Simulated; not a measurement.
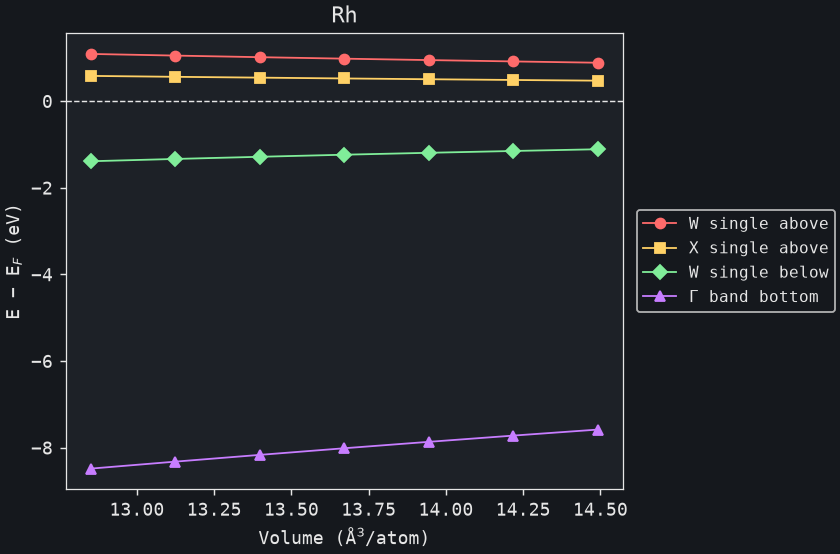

Levels at named k points against volume, from the Fermi level of each run. Each is named by its point, its degeneracy (spin aside) and its side of the Fermi level at the middle volume, where it is the nearest level on that side; the band bottom is the lowest valence level above the core-like shells.

System: fcc Rh, space group Fm-3m, 1 atom in the primitive cell. The cell is scaled at fixed shape and fractional positions; at the middle volume, cubic a = 3.796 Å. Level of theory: PBE, built-in PAW, no spin polarisation, no spin-orbit coupling, 12×12×12 k mesh, 420 eV cutoff, Fermi-Dirac smearing of 0.05 eV.

Q: How does each level move against the Fermi level from 12.85 Å³/atom to 14.49 Å³/atom?

A: W single above goes from +1.09 to +0.89 eV, X single above goes from +0.58 to +0.47 eV, W single below goes from −1.39 to −1.11 eV and Γ band bottom goes from −8.48 to −7.58 eV.

Q: How does the occupied bandwidth scale with volume?

A: The Fermi level lies 8.48 eV above the band bottom at the smallest volume and 7.58 eV at the largest, a power law of about V^−0.94.

Q: Does any of these levels cross the Fermi level?

A: No: each stays on its side over the whole range; the nearest approach is 0.47 eV.

```csv
volume,W single above (eV),X single above (eV),W single below (eV),Γ band bottom (eV)
12.85 Å³/atom,1.09,0.58,−1.39,−8.48
13.12 Å³/atom,1.05,0.56,−1.34,−8.32
13.40 Å³/atom,1.01,0.54,−1.29,−8.17
13.67 Å³/atom,0.98,0.52,−1.24,−8.01
13.94 Å³/atom,0.95,0.50,−1.19,−7.87
14.22 Å³/atom,0.92,0.49,−1.15,−7.72
14.49 Å³/atom,0.89,0.47,−1.11,−7.58
```

The Fermi level is that of this mesh and smearing. The pressure runs from 29 to −8 GPa along the series.

Wall time of the runs: PBE single point (6 runs), 0.73 to 1.1 s each on one thread of Intel Xeon at 2.3 GHz; PBE band structure, 1.1 s on 2 threads of Arm Neoverse V1. Launch command of the longest: `dft run input.yaml --threads 1 --pin off --max-ram 3584MiB --backend cpu --events-out ev --progress --plain --runs-dir out`. Each time covers all that its run computed. The hosts were shared, so the times are rough. The program was a development build.
